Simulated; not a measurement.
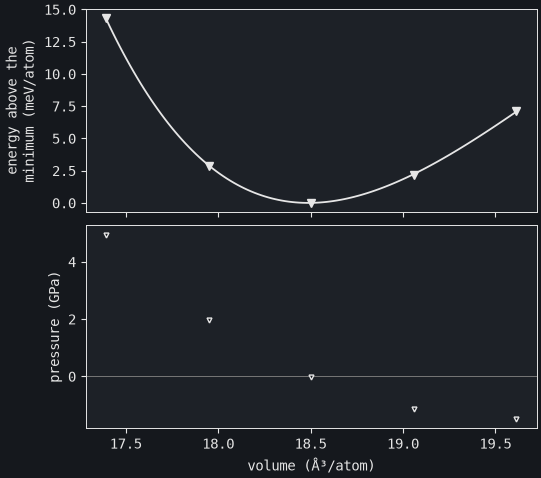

The picture above shows the energy above the minimum and pressure against volume for Ta₂Se, space group P4/nmm (No. 129).

Cell as given: a = 3.358 Å, b = 3.358 Å, c = 9.848 Å, α = 90.00°, β = 90.00°, γ = 90.00°; 6 atoms.

Method: third-order Birch-Murnaghan fit to density functional energies at scaled volumes of the given relaxed cell, shape and atoms relaxed at each volume (as far as symmetry leaves them free); energies count from the fitted minimum; plane waves with PAW datasets, Γ-centred k mesh. Level: PBEsol, no spin polarisation.

wave cutoff 420 eV; k mesh 10×10×4; occupations Gaussian; smearing width 0.1 eV.

Tabulate the plotted points.

```csv
volume (Å³/atom),energy above the minimum (meV/atom),pressure (GPa)
17.394,14.3,4.95
17.949,2.9,1.96
18.504,0.0,-0.01
19.059,2.2,-1.12
19.614,7.1,-1.49
```

Note: pressure derivative unusual.

Wall-clock times with 6 atoms in the input, where recorded: PBEsol fixed-volume relaxation (4 runs), 53 to 70 s each on 2 threads of Arm Neoverse V2; PBEsol cell relaxation, 85 s on 2 threads of Arm Neoverse V1. This isn't a like-for-like benchmark. The hosts were shared, and the program was a development build.
